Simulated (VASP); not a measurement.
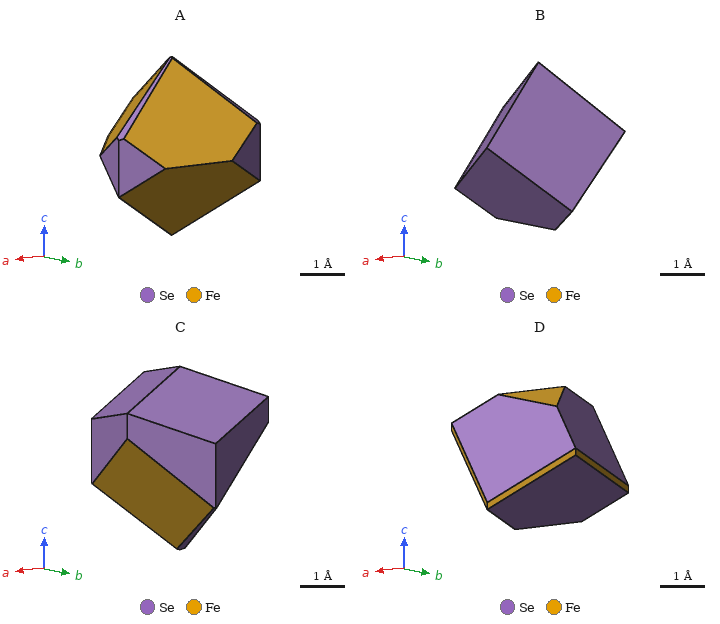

Computed Voronoi cells of the 4 sites of this structure, drawn to one scale and in one orientation; each face has the colour of the neighbour behind it.

Fe3Se4, space group P-3m1 (No. 164), a = 3.511 Å, b = 3.511 Å, c = 11.584 Å, α = 90.00°, β = 90.00°, γ = 120.00°

```json
{"site": "Se1", "Wyckoff": "2d", "x": "0.3333", "y": "0.6667", "z": "0.8643"}
{"site": "Se2", "Wyckoff": "2d", "x": "0.6667", "y": "0.3333", "z": "0.6311"}
{"site": "Fe1", "Wyckoff": "2c", "x": "0.0000", "y": "0.0000", "z": "0.7543"}
{"site": "Fe2", "Wyckoff": "1b", "x": "0.0000", "y": "0.0000", "z": "0.5000"}
```

Source: a cell listed in the Materials Project, as set up for an electronic-structure calculation.

Question: Which cell belongs to which site?

Answer: A is Se2 (12 faces above 1 % of the solid angle, 16.2 Å³, mostly facing Fe); B is Fe1 (7 faces above 1 % of the solid angle, 14.2 Å³, mostly facing Se); C is Se1 (12 faces above 1 % of the solid angle, 23.6 Å³, facing Fe 52 %, Se 48 %); D is Fe2 (8 faces above 1 % of the solid angle, 15.7 Å³, mostly facing Se).

Timing: the PBE single point behind this (7 atoms in its input) took 9 min of wall time on one MPI rank of Intel Xeon Platinum 8488C (Sapphire Rapids). Launch command: `mpirun -np 1 vasp_std > vasp.out`. The host was shared with other jobs.
